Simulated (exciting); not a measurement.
## SnSb: 7 runs along one coordinate

System: SnSb (Fm-3m, 2 atoms in the cell).
Method: Kohn-Sham DFT of a periodic cell, PBE, all-electron LAPW+lo, shipped species files, no spin polarisation (exciting sodium).

The 7 runs differ only in the geometry, by an even scaling of the cell at fixed fractional positions. The structure derives from an entry of the Crystallography Open Database.

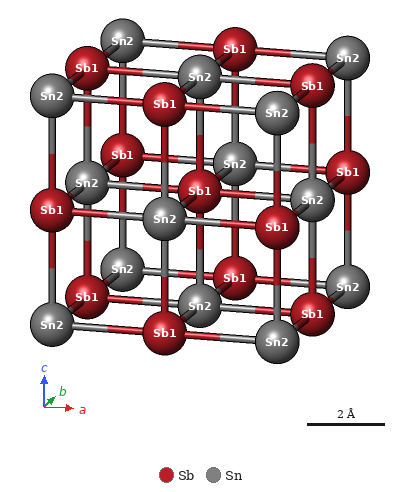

Figure 1. The structure of run 4 (ball-and-stick view of the cell 4 times as large as that of the calculation, set on its symmetry axes, seen slightly off an axis; atoms are numbered from 1 in the order of the input).

**Input of run 4**
```
<input>
  <title>SnSb</title>
  <structure speciespath="./" tshift="false">
    <crystal scale="1">
      <basevect>0.000000000000 5.792010571978 5.792010571978</basevect>
      <basevect>5.792010571978 0.000000000000 5.792010571978</basevect>
      <basevect>5.792010571978 5.792010571978 0.000000000000</basevect>
    </crystal>
    <species speciesfile="Sb.xml" rmt="2.3">
      <atom coord="0.500000000000 0.500000000000 0.500000000000"/>
    </species>
    <species speciesfile="Sn.xml" rmt="2.3">
      <atom coord="0.000000000000 0.000000000000 0.000000000000"/>
    </species>
  </structure>
  <groundstate do="fromscratch" ngridk="8 8 8" rgkmax="9" gmaxvr="14" lmaxapw="10" lmaxmat="10" lmaxvr="8" xctype="GGA_PBE" stype="Fermi Dirac" swidth="0.00183747" nempty="10" ValenceRelativity="iora*" epsengy="1e-05" epspot="1e-05" maxscl="60" tforce="true" outputlevel="normal"/>
</input>
```

Command:
```bash
OMP_NUM_THREADS=1 exciting_smp
```

Run 6 has the same physical settings and fractional positions; its lattice vectors (Å) are:
```
   0.000000    3.105334    3.105334
   3.105334    0.000000    3.105334
   3.105334    3.105334    0.000000
```

**Results, with one run withheld**

```tsv
run	volume per atom (Å³)	free energy per atom, from the lowest run given (meV)
1	27.066	41.17
2	27.642	23.63
3	28.217	11.03
4	28.793	3.91
5	29.369	0.00
6	29.945	?
7	30.521	3.72
```

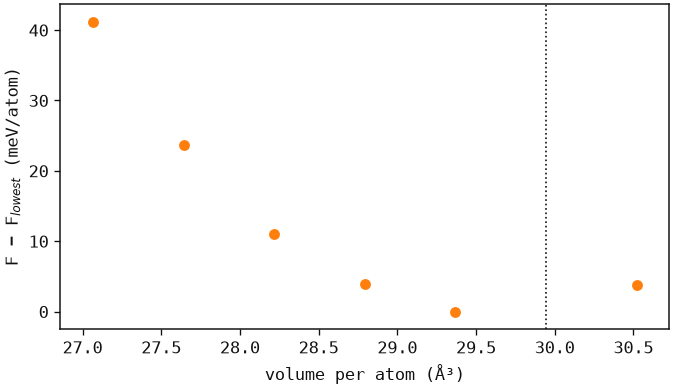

Figure 2. Free energy per atom of the runs given; the dotted line marks run 6.

Fit the runs given and predict run 6.

A cubic polynomial in V^(−2/3) (the Birch–Murnaghan form), fitted to the 6 runs given, misses them by at most 0.28 meV per atom. With x = V^(−2/3) − 0.10702 Å⁻², it reads F = 6.1491 + 4981.6 x + 9.9189e+05 x² + 6.3727e+06 x³ (meV per atom). At run 6 it gives 0.31 meV per atom, and the run itself gives −0.48. The fit has its minimum at 29.626 Å³ per atom, where V d²F/dV² gives 49.4 GPa: the bulk modulus at this level, since symmetry fixes the shape and the positions.

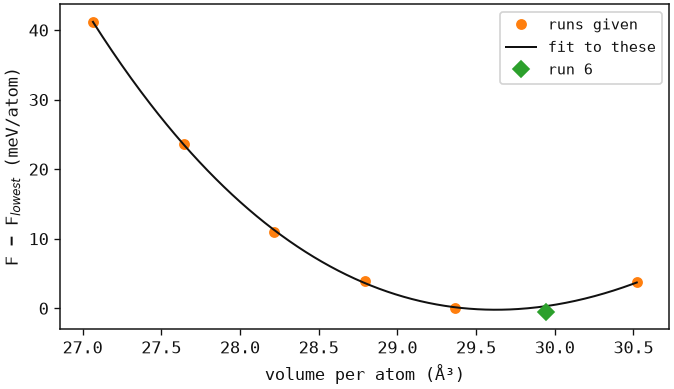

Figure 3. The fit and the withheld run.

**Some lines of the output (run 6)**
```
[...]
 Fermi energy                               :         0.22117906
 DOS at Fermi energy (states/Ha/cell)       :        16.60249648
 Absolute change in total energy   (target) :  0.187129E-03  ( 0.100000E-04)
 Total energy                               :    -12662.72736213
 DOS at Fermi energy (states/Ha/cell)       :        16.60247160
 Absolute change in total energy   (target) :  0.145371E-04  ( 0.100000E-04)
 Total energy                               :    -12662.72735800
 DOS at Fermi energy (states/Ha/cell)       :        16.60247046
 Absolute change in total energy   (target) :  0.412574E-05  ( 0.100000E-04)
 Total energy                               :    -12662.72736167
 DOS at Fermi energy (states/Ha/cell)       :        16.60247108
 Absolute change in total energy   (target) :  0.367255E-05  ( 0.100000E-04)
 Total energy                               :    -12662.72736037
 DOS at Fermi energy (states/Ha/cell)       :        16.60247032
```

Wall-clock times with 2 atoms in the input: PBE single point, 97 s; PBE equation of state (6 runs), 94 s to 1.8 min each. They ran on one thread of Arm Neoverse V2. Each time covers all that its run computed. The hosts were shared, so the times are rough.
